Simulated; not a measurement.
System: fluorite-type BaF₂, space group Fm-3m (No. 225), 3 atoms in the primitive cell. The cell is scaled uniformly. Computed with an electronic-structure code: LDA, all-electron LAPW, no spin polarisation, no spin-orbit coupling, 8×8×8 k mesh, Fermi-Dirac smearing of 0.01 eV.

At 19.86 Å³/atom the direct gap is 6.55 eV (Γ).

> How does this gap move from 18.67 Å³/atom to 21.05 Å³/atom?

Γ falls by 0.57 eV. A straight line against ln V has a slope of −4.8 eV at Γ.

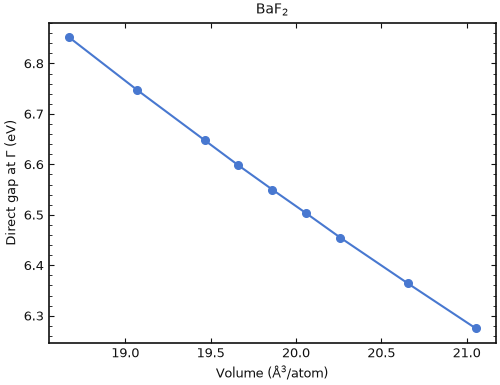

Direct gap at Γ.

```csv
volume,Γ (eV),pressure (GPa)
18.67 Å³/atom,6.85,−1.0
19.07 Å³/atom,6.75,−2.3
19.46 Å³/atom,6.65,−3.5
19.66 Å³/atom,6.60,−4.1
19.86 Å³/atom,6.55,−4.6
20.06 Å³/atom,6.50,−5.0
20.26 Å³/atom,6.46,−5.5
20.66 Å³/atom,6.36,−6.3
21.05 Å³/atom,6.28,−7.0
```

The smallest gap over all k points computed is 6.70, 6.61, 6.53, 6.49, 6.44, 6.40, 6.36, 6.28 and 6.20 eV in turn; it lies up to 0.15 eV under the lowest value plotted. Spin-orbit coupling is left out, which matters for Ba. LDA, GGA and most meta-GGA functionals understate gaps.

Run times: 9 timed runs behind this (inputs of 3 atoms) needed 13 to 26 s of wall time each (median 16 s), on one thread of Arm Neoverse V1 or Arm Neoverse V2. The hosts were shared, so the times are rough. The program was a development build.
